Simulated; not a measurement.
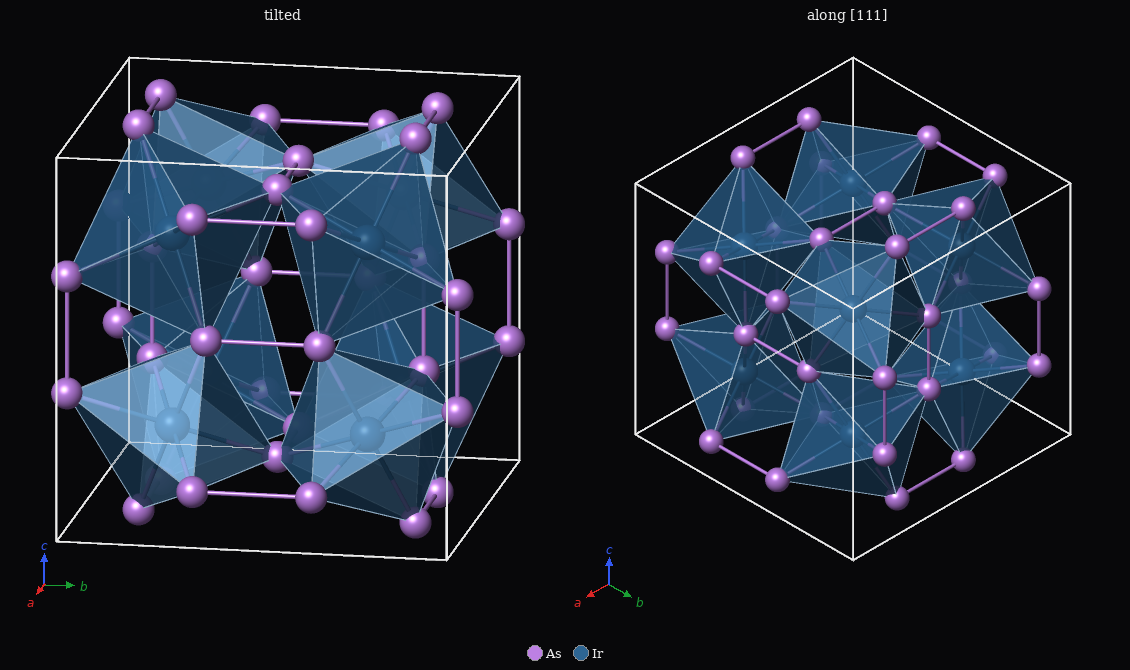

The crystal in a polyhedral representation, seen slightly off an axis and along [111]. The parallelepiped is the conventional unit cell. Cell: a = 8.467 Å, b = 8.467 Å, c = 8.467 Å, α = 90.00°, β = 90.00°, γ = 90.00°.

It has the composition As3Ir. The lattice is body-centred cubic and the space group Im-3 (No. 204). The cell comprises 8 formula units: 24 As, 8 Ir. The polyhedra are IrAs6 octahedra; they share corners. Each As atom has two As and two Ir in a distorted tetrahedral arrangement (about 2.5 to 2.6 Å to As, 2.4 Å to Ir) around it. Ir is coordinated by six As in a distorted octahedral arrangement at about 2.4 Å. The bonds build a three-dimensional framework.

Provenance: a structure as deposited in the Crystallography Open Database. Earlier steps of the study may have refined or changed the cell and positions. It was run through an electronic-structure code as a DFT input.

At this level of theory the cell isn't at rest (compressed, at 6 GPa), so its distances can differ from those at equilibrium, the more so the softer the solid.

Time and hardware: the PBE single point behind this (16 atoms in its input) took 30 s on one thread of Arm Neoverse V1, with a peak memory of 0.71 GiB. Launch command: `dft run input.yaml --threads 1 --pin off --max-ram 2560MiB --backend cpu --events-out ev --progress --plain --runs-dir out`. The host was shared, and the program was a development build.
